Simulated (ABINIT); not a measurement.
# Geometry relaxation of SiO2 (part 4 of 4)

Continued. System: SiO2 (P6₂22, 9 atoms in the cell). Method: Kohn-Sham DFT of a periodic cell, LDA, JTH PAW LDA v2.0, no spin polarisation (ABINIT 10.8.3); cutoff 625.86 eV, 4×4×4 k-mesh, fermi-dirac of 0.05 eV. The structure derives from a Materials Project entry.

Geometry of the input (Å; fractional positions):
```
5.0611  0.0000  0.0000
-2.5305  4.3830  0.0000
0.0000  0.0000  5.5405
Si 0.5000  0.0000  0.0000
Si 0.5000  0.5000  0.3333
Si 0.0000  0.5000  0.6667
O  0.4173  0.2086  0.1667
O  0.7914  0.2086  0.8333
O  0.2086  0.4173  0.5000
O  0.5827  0.7914  0.1667
O  0.2086  0.7914  0.8333
O  0.7914  0.5827  0.5000
```

**Log, continued**
```
  4.27E-14 2.72E-14 3.07E-14 2.02E-14 2.70E-14 3.54E-14 1.91E-14 1.77E-13
  8.13E-15 8.35E-15 1.76E-14 1.11E-14 9.65E-14 1.94E-14 1.94E-14 3.22E-14
  2.53E-13 1.34E-13 6.23E-14 1.18E-13 6.94E-14 6.91E-12
   0.2500  0.2500  0.5000    1  2.07704E-13 kpt; spin; max resid(k); each band:
  8.73E-14 4.93E-14 2.97E-14 2.23E-14 2.10E-14 4.31E-14 7.48E-14 1.67E-14
  3.79E-14 1.69E-14 3.65E-14 1.85E-14 2.80E-14 3.65E-14 3.65E-14 2.76E-14
  5.13E-14 8.08E-15 4.26E-14 3.08E-14 2.21E-14 2.79E-14 2.32E-14 2.99E-14
  1.90E-13 4.11E-14 1.95E-13 6.82E-14 8.10E-14 2.08E-13
 reduced coordinates (array xred) for    9 atoms
       0.500000000000     -0.000000000000      0.000000000000
       0.500000000000      0.500000000000      0.333333333333
       0.000000000000      0.500000000000      0.666666666667
       0.416965601724      0.208482800862      0.166666666667
       0.791517199138      0.208482800862      0.833333333333
       0.208482800862      0.416965601724      0.500000000000
       0.583034398276      0.791517199138      0.166666666667
       0.208482800862      0.791517199138      0.833333333333
       0.791517199138      0.583034398276      0.500000000000
 rms dE/dt=  1.3647E-03; max dE/dt=  2.5070E-03; dE/dt below (all hartree)
    1       0.000000000000      0.000000000000      0.000000000000
    2      -0.000000000000     -0.000000000000      0.000000000000
    3      -0.000000000000      0.000000000000      0.000000000000
    4       0.002507039799      0.000000000000      0.000000000000
    5      -0.002507039799      0.002507039799      0.000000000000
    6       0.000000000000      0.002507039799      0.000000000000
    7      -0.002507039799     -0.000000000000      0.000000000000
    8       0.002507039799     -0.002507039799     -0.000000000000
    9       0.000000000000     -0.002507039799     -0.000000000000

 cartesian coordinates (angstrom) at end:
    1      2.51701728755028    -0.00000000000000     0.00000000000000
    2      1.25850864380001     2.17980091276223     1.83773779620676
    3     -1.25850864375027     2.17980091276223     3.67547559241351
    4      1.57426444179037     0.90890199922862     0.91886889810338
    5      3.45977013333092     0.90890199922862     4.59434449051689
    6      0.00000000002074     1.81780399845724     2.75660669431013
    7      0.94275284580964     3.45069982629584     0.91886889810338
    8     -0.94275284573091     3.45069982629584     4.59434449051689
    9      2.51701728757928     2.54179782706722     2.75660669431013

 cartesian forces (hartree/bohr) at end:
    1     -0.00000000000000     0.00000000000000     0.00000000000000
    2      0.00000000000000     0.00000000000000     0.00000000000000
    3      0.00000000000000     0.00000000000000     0.00000000000000
    4     -0.00026353977268    -0.00015215475870    -0.00000000000000
    5      0.00026353977268    -0.00015215475870     0.00000000000000
    6     -0.00000000000000    -0.00030430951740     0.00000000000000
    7      0.00026353977268     0.00015215475870    -0.00000000000000
    8     -0.00026353977268     0.00015215475870     0.00000000000000
    9     -0.00000000000000     0.00030430951740     0.00000000000000
 frms,max,avg= 1.4345288E-04 3.0430952E-04   0.000E+00  0.000E+00  0.000E+00 h/b

 cartesian forces (eV/Angstrom) at end:
    1     -0.00000000000000     0.00000000000000     0.00000000000000
    2      0.00000000000000     0.00000000000000     0.00000000000000
    3      0.00000000000000     0.00000000000000     0.00000000000000
    4     -0.01355175998251    -0.00782411227381    -0.00000000000000
    5      0.01355175998251    -0.00782411227412     0.00000000000000
    6     -0.00000000000000    -0.01564822454794     0.00000000000000
    7      0.01355175998251     0.00782411227381    -0.00000000000000
    8     -0.01355175998251     0.00782411227412     0.00000000000000
    9     -0.00000000000000     0.01564822454794     0.00000000000000
 frms,max,avg= 7.3766438E-03 1.5648225E-02   0.000E+00  0.000E+00  0.000E+00 e/A
 length scales=  9.512946655291  9.512946655175 10.418463378180 bohr
              =  5.034034575101  5.034034575039  5.513213388620 angstroms
 Fermi (or HOMO) energy (eV) =   4.07557   Average Vxc (eV)=  -9.35828
 Eigenvalues (   eV  ) for nkpt=  12  k points:
 kpt#   1, nband= 30, wtk=  0.01563, kpt=  0.0000  0.0000  0.0000 (reduced coord)
 -18.93656  -17.40113  -17.40113  -16.76204  -16.70520  -16.70520   -8.30105   -8.30105
  -5.46979   -5.19109   -5.09468   -5.09468   -2.61150   -2.61063   -2.61063   -2.27175
  -1.40833   -1.40071   -1.40071   -0.65613   -0.65613   -0.13163   -0.13163    0.16280
   5.86796    9.14244    9.14244    9.39273    9.39273   10.34578
 kpt#   2, nband= 30, wtk=  0.09375, kpt=  0.2500  0.0000  0.0000 (reduced coord)
 -18.76727  -17.63378  -17.38798  -16.75813  -16.72650  -16.72098   -8.38202   -7.89028
  -5.45437   -5.36343   -5.31475   -4.73397   -2.85148   -2.56847   -2.44200   -1.94021
  -1.85856   -1.54979   -1.41451   -0.83621   -0.73663   -0.27600   -0.00649    0.17681
   6.67848    9.05793    9.40766    9.58382    9.79872   10.49823
 kpt#   3, nband= 30, wtk=  0.04688, kpt=  0.5000  0.0000  0.0000 (reduced coord)
 -18.46941  -17.99862  -17.37430  -16.75319  -16.74164  -16.73722   -8.45733   -7.35510
  -5.73778   -5.47466   -5.32066   -4.43432   -2.82326   -2.73412   -2.28571   -2.11969
  -1.82083   -1.72735   -1.39278   -0.85075   -0.83794   -0.67049    0.00209    0.35823
   7.92520    8.76876    9.80458    9.88394    9.90192   10.30099
 kpt#   4, nband= 30, wtk=  0.09375, kpt=  0.2500  0.2500  0.0000 (reduced coord)
 -18.47722  -17.97483  -17.40046  -16.75277  -16.73918  -16.72963   -8.49755   -7.20556
  -6.05160   -5.32078   -5.28886   -4.42823   -2.82423   -2.65786   -2.37981   -2.00134
  -1.87373   -1.70606   -1.30015   -1.19022   -0.86505   -0.39868    0.02415    0.28077
   7.85398    9.15974    9.29691    9.66015   10.39053   10.39871
 kpt#   5, nband= 30, wtk=  0.03125, kpt=  0.0000  0.0000  0.2500 (reduced coord)
 -18.81915  -17.97890  -16.90635  -16.75331  -16.71483  -16.70308   -9.17882   -7.17916
  -5.53853   -5.46728   -5.43103   -4.61858   -2.66702   -2.49012   -2.38163   -2.10036
  -1.68578   -1.50845   -1.44653   -1.31809   -0.63659   -0.12942    0.23232    0.28140
   6.42286    8.81715    8.87499    9.33533   10.02202   10.74625
 kpt#   6, nband= 30, wtk=  0.18750, kpt=  0.2500  0.0000  0.2500 (reduced coord)
 -18.66928  -17.96710  -17.15075  -16.74245  -16.73012  -16.72255   -8.80708   -7.25934
  -5.87093   -5.44843   -5.02857   -4.72984   -2.87142   -2.52159   -2.28543   -2.13647
  -1.90930   -1.43520   -1.36234   -1.16709   -0.47109   -0.31791   -0.11365    0.29221
   7.11770    9.12856    9.31562    9.43287    9.91299   10.60093
 kpt#   7, nband= 30, wtk=  0.09375, kpt=  0.5000  0.0000  0.2500 (reduced coord)
 -18.44748  -17.98884  -17.41869  -16.75452  -16.73819  -16.73596   -8.37158   -7.32005
  -6.14465   -5.39628   -4.97853   -4.65711   -2.88992   -2.84784   -2.29108   -2.00290
  -1.86448   -1.52811   -1.14041   -0.90031   -0.85694   -0.52976   -0.10027    0.19956
   8.25329    8.96732    9.61384   10.02969   10.11695   10.58270
 kpt#   8, nband= 30, wtk=  0.18750, kpt=  0.2500  0.2500  0.2500 (reduced coord)
 -18.45007  -17.98313  -17.42160  -16.75865  -16.74519  -16.72524   -8.39800   -7.19415
  -6.31355   -5.35766   -4.97413   -4.64731   -2.92782   -2.67660   -2.43459   -1.97252
  -1.77276   -1.56911   -1.29995   -0.97981   -0.68783   -0.41994   -0.15852    0.16407
   8.16047    9.19005    9.57870    9.75247   10.29093   10.42577
 kpt#   9, nband= 30, wtk=  0.01563, kpt=  0.0000  0.0000  0.5000 (reduced coord)
 -18.48304  -18.48304  -16.73339  -16.73339  -16.70322  -16.70284   -9.51828   -6.13263
  -6.13262   -5.60197   -5.60197   -4.37144   -2.44172   -2.44172   -2.25315   -1.85924
  -1.85924   -1.76634   -1.76634   -1.53999   -0.83588    0.07050    0.35441    0.35441
   7.70417    7.70417    8.60790   10.02044   10.02044   10.60505
 kpt#  10, nband= 30, wtk=  0.09375, kpt=  0.2500  0.0000  0.5000 (reduced coord)
 -18.45411  -18.30255  -17.03037  -16.74835  -16.72319  -16.71117   -9.02849   -6.61992
  -6.31577   -5.35908   -5.26051   -4.56308   -2.73947   -2.73880   -2.18511   -2.01850
  -1.99035   -1.47098   -1.32420   -1.22162   -0.72707   -0.14652    0.07657    0.18730
   8.18949    8.25106    9.22486    9.75406    9.81554   10.68480
 kpt#  11, nband= 30, wtk=  0.04688, kpt=  0.5000  0.0000  0.5000 (reduced coord)
 -18.42407  -17.97886  -17.46284  -16.76897  -16.73781  -16.72042   -8.27380   -7.28491
  -6.41105   -5.19149   -4.99903   -4.79152   -2.96148   -2.92251   -2.22708   -2.01933
  -1.84390   -1.21999   -1.07028   -1.01482   -0.59122   -0.38776   -0.35453    0.00627
   8.96880    9.38437    9.38873    9.54747    9.90334   10.59465
 kpt#  12, nband= 30, wtk=  0.09375, kpt=  0.2500  0.2500  0.5000 (reduced coord)
 -18.41986  -17.99509  -17.44180  -16.76849  -16.74141  -16.72700   -8.28038   -7.19683
  -6.53199   -5.11690   -5.06313   -4.78088   -2.96698   -2.78302   -2.40361   -1.94120
  -1.79130   -1.50469   -0.97592   -0.81134   -0.64355   -0.43144   -0.19091   -0.14133
   8.84557    9.09566    9.58342    9.80390   10.05718   10.34807
 Total charge density [el/Bohr^3]
)     Maximum=    1.0837E+00  at reduced coord.    0.2031    0.8125    0.8333
)Next maximum=    1.0837E+00  at reduced coord.    0.7969    0.1875    0.8333
)     Minimum=   -2.1681E-02  at reduced coord.    0.5000    0.0000    0.0000
)Next minimum=   -2.1681E-02  at reduced coord.    0.5000    0.5000    0.3333
   Integrated=    4.8000E+01

--- !EnergyTerms
iteration_state     : {dtset: 1, itime: 4, icycle: 1, }
comment             : Components of total free energy in Hartree
kinetic             :  5.14866113749556E+01
hartree             :  4.20125015029078E+01
xc                  : -2.48313791365836E+01
Ewald energy        : -6.49898789034432E+01
psp_core            :  2.29431823918851E+00
local_psp           : -1.27096250654400E+02
PAW spherical_terms :  1.16994838786703E+01
internal            : -1.09424593698705E+02
'-kT*entropy'       :  3.75884612436873E-15
total_energy        : -1.09424593698705E+02
total_energy_eV     : -2.97759488394500E+03
...

--- !EnergyTermsDC
iteration_state     : {dtset: 1, itime: 4, icycle: 1, }
comment             : '"Double-counting" decomposition of free energy'
band_energy         : -1.15807685232412E+01
Ewald energy        : -6.49898789034432E+01
psp_core            :  2.29431823918851E+00
xc_dc               : -3.85023752986886E+01
PAW spherical_terms :  3.35411650340822E+00
internal            : -1.09424587982776E+02
'-kT*entropy'       :  3.75884612436873E-15
total_energy_dc     : -1.09424587982776E+02
total_energy_dc_eV  : -2.97759472840666E+03
...

--- !EnergyTermsWithPAWCore
iteration_state     : {dtset: 1, itime: 4, icycle: 1, }
comment             : 'Components of total free energy, including PAW core contributions'
Total energy        : -1.31649373936229E+03
Total energy DC     : -1.31649373364636E+03
Total energy (eV)   : -3.58236196322032E+04
Total energy DC (eV): -3.58236194766649E+04
...

 rms coord change=  1.3716E-04   atom, delta coord (reduced):
     1        0.000000000000      0.000000000000      0.000000000000
     2        0.000000000000      0.000000000000      0.000000000000
     3       -0.000000000000      0.000000000000      0.000000000000
     4       -0.000290968276     -0.000145484138      0.000000000000
     5        0.000145484138     -0.000145484138      0.000000000000
     6       -0.000145484138     -0.000290968276      0.000000000000
     7        0.000290968276      0.000145484138      0.000000000000
     8       -0.000145484138      0.000145484138      0.000000000000
     9        0.000145484138      0.000290968276      0.000000000000

 Cartesian components of stress tensor (hartree/bohr^3)
  sigma(1 1)=  3.27464763E-07  sigma(3 2)=  0.00000000E+00
  sigma(2 2)=  3.27464817E-07  sigma(3 1)=  0.00000000E+00
  sigma(3 3)= -3.01428195E-06  sigma(2 1)= -3.20576941E-14

-Cartesian components of stress tensor (GPa)         [Pressure=  2.3138E-02 GPa]
- sigma(1 1)=  9.63434595E-03  sigma(3 2)=  0.00000000E+00
- sigma(2 2)=  9.63434753E-03  sigma(3 1)=  0.00000000E+00
- sigma(3 3)= -8.86832367E-02  sigma(2 1)= -9.43169923E-10

== END DATASET(S) ==============================================================
================================================================================

 -outvars: echo values of variables after computation  --------
            acell      9.5129466553E+00  9.5129466552E+00  1.0418463378E+01 Bohr
           etotal     -1.0942458798E+02
            fcart     -2.2113327834E-31  6.0233454026E-21  1.1762317674E-26
                       1.1056663917E-31  6.0233454033E-21  1.1762317674E-26
                       1.6584995876E-31  6.0233454028E-21  1.1762317674E-26
                      -2.6353977268E-04 -1.5215475870E-04 -1.9995940047E-25
                       2.6353977268E-04 -1.5215475870E-04  1.1762317674E-26
                      -0.0000000000E+00 -3.0430951740E-04  1.1762317674E-26
                       2.6353977268E-04  1.5215475870E-04 -9.4098541396E-26
                      -2.6353977268E-04  1.5215475870E-04  1.1762317674E-25
                      -0.0000000000E+00  3.0430951740E-04  1.1762317674E-25
            rprim      1.0000000000E+00  0.0000000000E+00  0.0000000000E+00
                      -5.0000000000E-01  8.6602540379E-01  0.0000000000E+00
                       0.0000000000E+00  0.0000000000E+00  1.0000000000E+00
           strten      3.2746476282E-07  3.2746481674E-07 -3.0142819494E-06
                       0.0000000000E+00  0.0000000000E+00 -3.2057694083E-14
           xangst      2.5170172876E+00 -2.6889612916E-17  5.4407968389E-16
                       1.2585086438E+00  2.1798009128E+00  1.8377377962E+00
                      -1.2585086438E+00  2.1798009128E+00  3.6754755924E+00
                       1.5742644418E+00  9.0890199923E-01  9.1886889810E-01
                       3.4597701333E+00  9.0890199923E-01  4.5943444905E+00
                       2.0736658059E-11  1.8178039985E+00  2.7566066943E+00
                       9.4275284581E-01  3.4506998263E+00  9.1886889810E-01
                      -9.4275284573E-01  3.4506998263E+00  4.5943444905E+00
                       2.5170172876E+00  2.5417978271E+00  2.7566066943E+00
             xred      5.0000000000E-01 -6.1679056924E-18  9.8686491078E-17
                       5.0000000000E-01  5.0000000000E-01  3.3333333333E-01
                       3.0495656925E-18  5.0000000000E-01  6.6666666667E-01
                       4.1696560172E-01  2.0848280086E-01  1.6666666667E-01
                       7.9151719914E-01  2.0848280086E-01  8.3333333333E-01
                       2.0848280086E-01  4.1696560172E-01  5.0000000000E-01
                       5.8303439828E-01  7.9151719914E-01  1.6666666667E-01
                       2.0848280086E-01  7.9151719914E-01  8.3333333333E-01
                       7.9151719914E-01  5.8303439828E-01  5.0000000000E-01
 Calculation completed.
```

**Trajectory as extended XYZ (Å, eV, eV/Å), 4 frames, from step=0 to step=3**
```
9
Lattice="5.0611 0.0000 0.0000 -2.5305 4.3830 0.0000 0.0000 0.0000 5.5405" Properties=species:S:1:pos:R:3:forces:R:3 step=0 energy=-2977.57841
Si    2.5305    0.0000    0.0000    0.0000   0.0000   0.0000
Si    1.2653    2.1915    1.8468    0.0000   0.0000   0.0000
Si   -1.2653    2.1915    3.6937    0.0000   0.0000   0.0000
O     1.5838    0.9144    0.9234    0.0793   0.0458   0.0000
O     3.4773    0.9144    4.6171   -0.0793   0.0458   0.0000
O     0.0000    1.8288    2.7703    0.0000   0.0915   0.0000
O     0.9467    3.4686    0.9234   -0.0793  -0.0458   0.0000
O    -0.9467    3.4686    4.6171    0.0793  -0.0458   0.0000
O     2.5305    2.5542    2.7703    0.0000  -0.0915   0.0000
9
Lattice="5.0466 0.0000 0.0000 -2.5233 4.3705 0.0000 0.0000 0.0000 5.5252" Properties=species:S:1:pos:R:3:forces:R:3 step=1 energy=-2977.59160
Si    2.5233    0.0000    0.0000    0.0000   0.0000   0.0000
Si    1.2617    2.1853    1.8417    0.0000   0.0000   0.0000
Si   -1.2617    2.1853    3.6835    0.0000   0.0000   0.0000
O     1.5804    0.9124    0.9209    0.0114   0.0066   0.0000
O     3.4662    0.9124    4.6043   -0.0114   0.0066   0.0000
O     0.0000    1.8249    2.7626    0.0000   0.0132   0.0000
O     0.9429    3.4581    0.9209   -0.0114  -0.0066   0.0000
O    -0.9429    3.4581    4.6043    0.0114  -0.0066   0.0000
O     2.5233    2.5456    2.7626    0.0000  -0.0132   0.0000
9
Lattice="5.0354 0.0000 0.0000 -2.5177 4.3607 0.0000 0.0000 0.0000 5.5138" Properties=species:S:1:pos:R:3:forces:R:3 step=2 energy=-2977.59455
Si    2.5177    0.0000    0.0000    0.0000   0.0000   0.0000
Si    1.2588    2.1804    1.8379    0.0000   0.0000   0.0000
Si   -1.2588    2.1804    3.6758    0.0000   0.0000   0.0000
O     1.5759    0.9098    0.9190   -0.0225  -0.0130   0.0000
O     3.4595    0.9098    4.5948    0.0225  -0.0130   0.0000
O     0.0000    1.8197    2.7569    0.0000  -0.0260   0.0000
O     0.9418    3.4509    0.9190    0.0225   0.0130   0.0000
O    -0.9418    3.4509    4.5948   -0.0225   0.0130   0.0000
O     2.5177    2.5411    2.7569    0.0000   0.0260   0.0000
9
Lattice="5.0340 0.0000 0.0000 -2.5170 4.3596 0.0000 0.0000 0.0000 5.5132" Properties=species:S:1:pos:R:3:forces:R:3 step=3 energy=-2977.59473
Si    2.5170    0.0000    0.0000    0.0000   0.0000   0.0000
Si    1.2585    2.1798    1.8377    0.0000   0.0000   0.0000
Si   -1.2585    2.1798    3.6755    0.0000   0.0000   0.0000
O     1.5743    0.9089    0.9189   -0.0136  -0.0078   0.0000
O     3.4598    0.9089    4.5943    0.0136  -0.0078   0.0000
O     0.0000    1.8178    2.7566    0.0000  -0.0156   0.0000
O     0.9428    3.4507    0.9189    0.0136   0.0078   0.0000
O    -0.9428    3.4507    4.5943   -0.0136   0.0078   0.0000
O     2.5170    2.5418    2.7566    0.0000   0.0156   0.0000
```

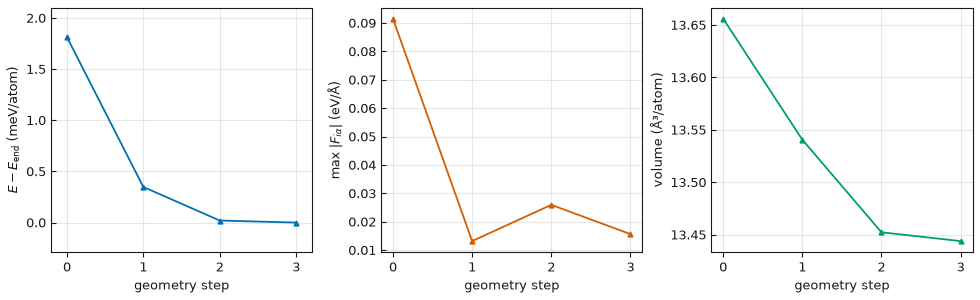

Fig. 1: Progress of the relaxation, step by step (steps are counted from 0).

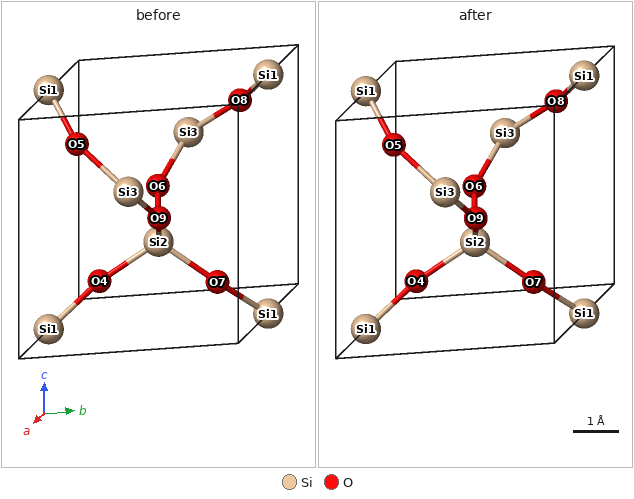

Fig. 2: Before (left) and after (right) the relaxation, at one scale (ball-and-stick view of the cell of the calculation, seen slightly off an axis). Over 3 geometry steps the energy falls by 1.8 meV per atom. The largest force component goes from 0.092 to 0.016 eV/Å. The atoms keep their places relative to the cell (all moves are under 0.005 Å). The volume changes by −1.6 %, with a = b 5.061 → 5.034 Å (−0.5 %), c 5.541 → 5.513 Å (−0.5 %). Distances before and after: Si1–O4 1.608 → 1.600 Å. The space group stays P6_222 (No. 180). (Atoms are counted from 1 in the order of the input.)

**Results in brief**

| quantity | value |
| --- | --- |
| outcome | converged |
| space group (tolerance 0.01 Å) | P6₂22 (180) |
| electrons treated | 48 |
| free energy | −2977.5947 eV |
| Fermi energy | 4.076 eV |
| gap on the k-point mesh | 5.51 eV |
| pressure | 0.02 GPa |
| final volume | 121.00 Å³ |
| largest force (length of the vector) at the end | 0.016 eV/Å |
| final cell | a = 5.034 Å, b = 5.034 Å, c = 5.513 Å, α = 90.00°, β = 90.00°, γ = 120.00° |
| hardware | 1 thread of AMD EPYC (Zen 5), 32 GiB of memory available, shared host |
| wall time | 2 min |
| peak memory | 0.18 GiB |
